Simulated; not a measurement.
**LaMg$_{3}$: density, localisation and related maps**

```
La Mg
1.0
     3.70903    0.00000   -3.70903
    -3.70903    3.70903    0.00000
     7.64286    7.64286    7.64286
La Mg
3 9
Direct
  0.00000 0.00000 0.00000
  0.66667 0.33333 0.33333
  0.33333 0.66667 0.66667
  0.33333 0.66667 0.16667
  0.00000 0.00000 0.50000
  0.66667 0.33333 0.83333
  0.00000 0.00000 0.25000
  0.66667 0.33333 0.58333
  0.33333 0.66667 0.91667
  0.66667 0.33333 0.08333
  0.33333 0.66667 0.41667
  0.00000 0.00000 0.75000
```

Space group R-3m; changed on purpose from its base cell (equal xy, yz and zx shear strains of +2 %, PAW files); computed pressure about −2 GPa in this cell; computed without spin polarisation.

The calculation used an electronic-structure code, DFT, LDA, PAW with the program's default frozen-core files, scalar-relativistic.

In a PAW calculation such maps are meaningful between the atoms, not at the nuclei.

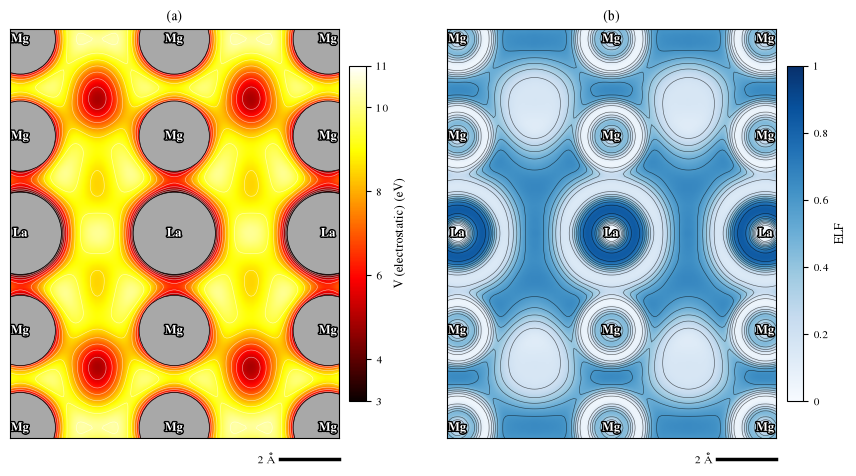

Figure 1. (a) electrostatic potential (local pseudopotential plus Hartree) felt by an electron; (b) ELF on the (100) plane of the conventional cell. Grey discs cover the atomic cores in the potential map.

**What do the fields say about this system?**

Atoms in the plane: La and Mg. Mg–Mg (3.31 Å): the ELF peaks at about 0.65 between the atoms. La–Mg (3.31 Å): the ELF is about 0.15 at the midpoint; no localised pair shows between them. The features right at La lie inside the PAW spheres, where the map follows smoothed inner orbitals and isn't to be read closely. Outside the cores the potential energy rises away from the atoms and is highest about 1.9 Å from the nearest atoms; its zero is arbitrary.

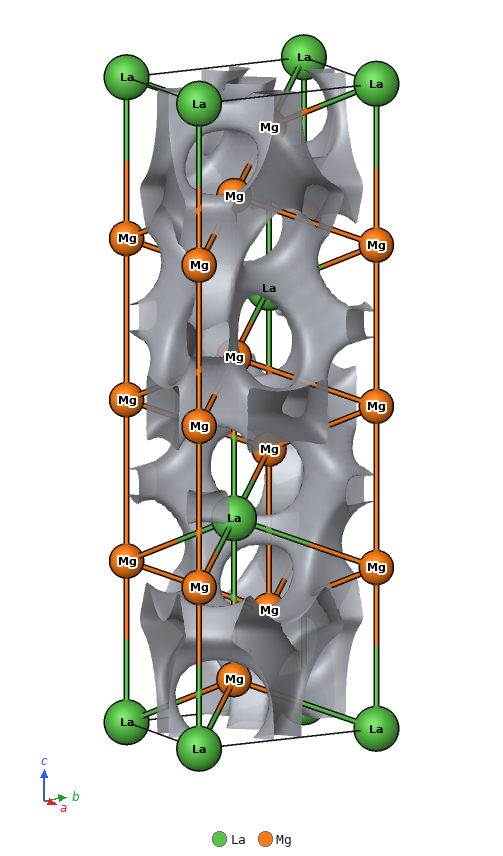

Figure 2. Isosurface of the ELF at 0.55 (grey), seen slightly off an axis. Core shells and regions of very low density are left out. Sticks mark near contacts.

**Identify the bonds, lone pairs and shells in this picture.**

The surface consists of one network that runs through the whole crystal, counted in one cell of 12 atoms. Any copies at cell faces, edges or corners count once. Profiles from the grid: La–Mg (3.22 Å): the ELF is about 0.15 at the midpoint; no localised pair shows between them. Mg–Mg (3.22 Å): the ELF peaks at about 0.65 between the atoms.

**Does the calculation give a band gap?**

It has no gap at the Fermi level in this calculation.

Timing: the run behind this (4 atoms in its input) took 19 s of wall time on one thread of Arm Neoverse V1, with a peak memory of 0.51 GiB. Command: `dft run input.yaml --threads 1 --pin off --max-ram 4096MiB --backend cpu --events-out ev --progress --plain --runs-dir out`. The host was shared with other jobs. The program was a development build.
